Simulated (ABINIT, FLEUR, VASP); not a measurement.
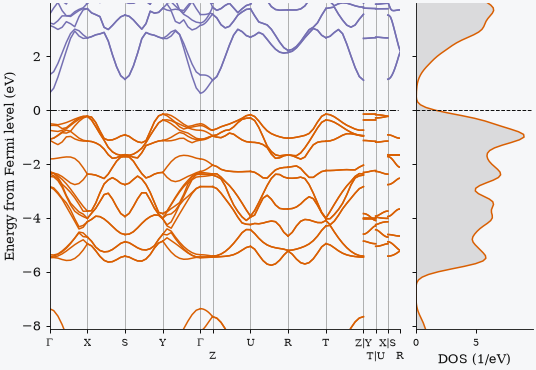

Band structure and density of states. Energies are counted from the Fermi level. The DOS curve is built from the levels of the k mesh with Gaussians 0.55 eV wide, which also blur the band edges; ripples of that width can come from the mesh.

### Which system does the plot belong to?
A. Bi₂SO₂, space group Pnnm, 10 atoms in the cell (a = 3.88 Å, b = 11.96 Å, c = 3.84 Å, α = 90.00°, β = 90.00°, γ = 90.00°); PBEsol
B. wurtzite AlN, space group P6_3mc, 4 atoms in the cell (a = 3.113 Å, c = 4.982 Å (hexagonal axes)); r2SCAN
C. zincblende InP, space group F-43m (No. 216), 2 atoms in the primitive cell, volume scaled by a factor 0.8 (cubic a = 5.441 Å); LDA exchange alone (X-alpha)
D. fluorite-type HfO₂, space group Fm-3m, 3 atoms in the primitive cell (cubic a = 5.115 Å); BLYP

A. A semiconductor. The gap along this path is 0.78 eV and indirect, from the valence-band top at T to the conduction-band bottom at Γ; the smallest direct gap is 1.14 eV, at Γ. At U the top valence band lies only 0.02 eV lower. Two bands meet at the valence-band top at T: it is doubly degenerate (spin aside). The top valence band spans 1.1 eV and the lowest conduction band 2.4 eV. A primitive orthorhombic lattice: the path Γ–X–S–Y–Γ–Z–U–R–T–Z|Y–T|U–X|S–R runs through the special points of its Brillouin zone.

Computed with VASP 6.6.1: PBEsol, VASP PAW PBE potentials, release 64 (Bi_d, S, O), no spin polarisation, no spin-orbit coupling, 8×4×8 k mesh, 520 eV cutoff, Gaussian smearing of 0.02 eV.

The PAW data sets were made with another functional. Spin-orbit coupling is left out, which matters for Bi. The cell comes from a database of computed structures, and whether it is the stable form of this composition wasn't checked. The cell was derived from a database entry in an earlier step, so it needn't be the measured one. In reduced coordinates of the cell that was run, X is (0, 0, 0.5), S is (0.5, 0, 0.5), Y is (0.5, 0, 0), Z is (0, 0.5, 0), U is (0, 0.5, 0.5), R is (0.5, 0.5, 0.5) and T is (0.5, 0.5, 0).

Timing: BLYP band structure in ABINIT (3 atoms), 67 s on one thread. The times give a sense of scale. The hosts were shared, so the times are rough.
